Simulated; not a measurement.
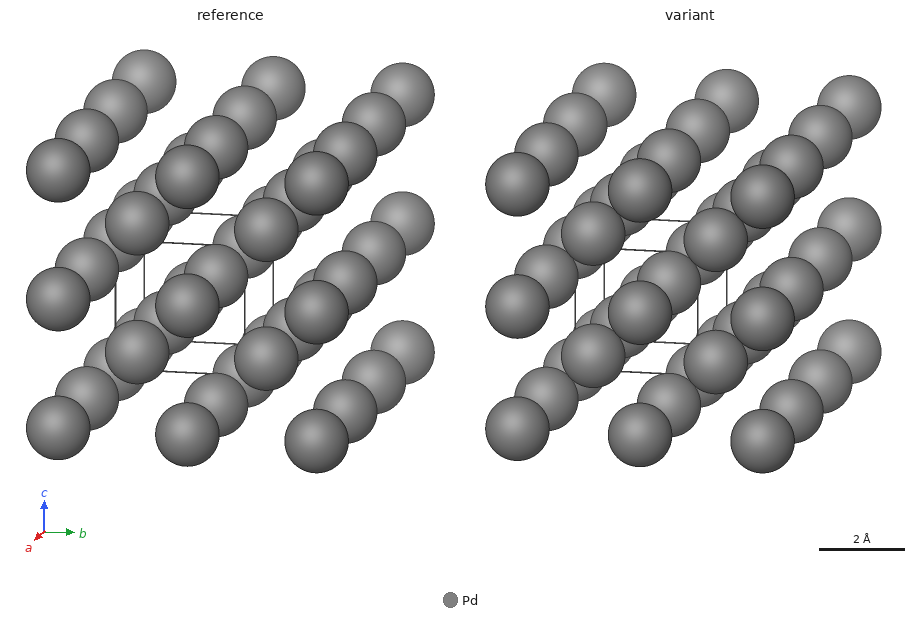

Left: a symmetric starting cell of Pd. Right: the same structure after one change, at the same scale. A spheres-only model of the conventional cell (2 times the calculation's cell), repeated 3 × 2 × 2 with one cell outlined, seen slightly off an axis. Lengths and directions refer to the drawn axes.

These are results of DFT PBE, scalar-relativistic, plane waves, PAW, not measurements. Settings: plane-wave cutoff 420 eV; k-point mesh 18 × 18 × 18; occupations gaussian; smearing width 0.1 eV; no spin polarisation.

Q: What was changed?

A: The cell is strained by +0.9 % along a and −5.1 % across it (volume −9.2 %), the atoms keeping their fractional coordinates. No relaxation follows. The starting cell wasn't computed here and needn't be at equilibrium, so the pressure needn't be due to the change alone.

Q: What does the change do?

A: The pressure is 18.8 GPa (not all of it need come from the change, since the unchanged cell can be under pressure at this level too). The principal stresses (compression positive) are 20.1 GPa along a and 18.2 GPa across it. All forces vanish by symmetry. Some distances before and after: Pd–Pd 3.145 → 2.983 Å, Pd–Pd 2.723 → 2.639 Å. The space group (tolerance 0.01 Å) goes from Im-3m (No. 229) to I4/mmm (No. 139).

Cost: the PBE single point behind this took 11 s of wall time on one thread (processor not recorded). The command was `dft run input.yaml --threads 1 --pin off --max-ram 1331MiB --backend cpu --events-out ev --progress --plain --runs-dir out`. The program was a development build.
